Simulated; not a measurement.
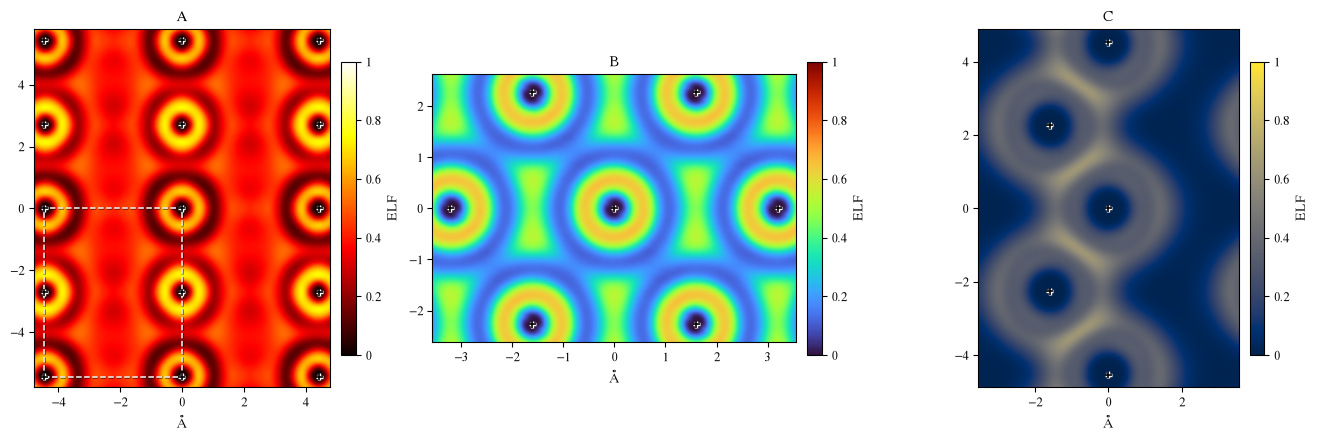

The electron localisation function of 3 systems, each on a plane through atoms (crosses mark nuclei in the plane).

Level of theory: DFT PBEsol, scalar-relativistic, plane waves, PAW.

System 1: TiW$_{5}$, the (100) plane of the conventional cell. Space group P-3m1; computed without spin polarisation.

```xyz
6
Lattice="4.4492 0.0000 0.0000 -2.2246 3.8531 0.0000 0.0000 0.0000 5.4415" Properties=species:S:1:pos:R:3 pbc="T T T"
Ti    0.0000    0.0000    0.0000
W     2.2246    1.2843    1.7983
W     0.0000    2.5687    0.9111
W     0.0000    0.0000    2.7208
W     2.2246    1.2843    4.5304
W     0.0000    2.5687    3.6432
```

System 2: Sn, the (101) plane of the conventional cell. Space group Fd-3m; changed on purpose from its base cell (volume × 0.94); computed pressure about 3 GPa in this cell.

```yaml
crystal:
  lattice:
    - [6.40683, 0.00000, 0.00000]
    - [0.00000, 6.40683, 0.00000]
    - [0.00000, 0.00000, 6.40683]
  atoms:
    - { symbol: Sn, position: [0.50000, 0.00000, 0.00000] }
    - { symbol: Sn, position: [0.00000, 0.50000, 0.00000] }
    - { symbol: Sn, position: [0.00000, 0.00000, 0.50000] }
    - { symbol: Sn, position: [0.50000, 0.50000, 0.50000] }
    - { symbol: Sn, position: [0.75000, 0.25000, 0.25000] }
    - { symbol: Sn, position: [0.25000, 0.75000, 0.25000] }
    - { symbol: Sn, position: [0.25000, 0.25000, 0.75000] }
    - { symbol: Sn, position: [0.75000, 0.75000, 0.75000] }
```

System 3: Ti, the (011̄) plane of the conventional cell. Space group Im-3m; computed without spin polarisation.

### Match each panel to its system.

Panel A is system 1, TiW$_{5}$: the plane holds Ti and W. Ti–W (2.72 Å): the ELF is about 0.30 at the midpoint. Panel B is system 3, Ti: the plane holds Ti. Ti–Ti (2.78 Å): the ELF is about 0.20 at the midpoint: no localised pair shows between them. Panel C is system 2, Sn: the plane holds Sn. Sn–Sn (2.77 Å): the ELF peaks at about 0.65 between the atoms.

Wall time of the runs: PBEsol single point (2 atoms), 6.2 s on one thread; PBEsol cell relaxation (2 runs), 13 s to 2.2 min each on 1 to 2 threads. They ran on Arm Neoverse V1. Launch command of the longest: `dft run input.yaml --threads 2 --pin off --max-ram 5120MiB --backend cpu --events-out ev --progress --plain --runs-dir out`. Each time covers all that its run computed. The hosts were shared with other jobs. The program was a development build.
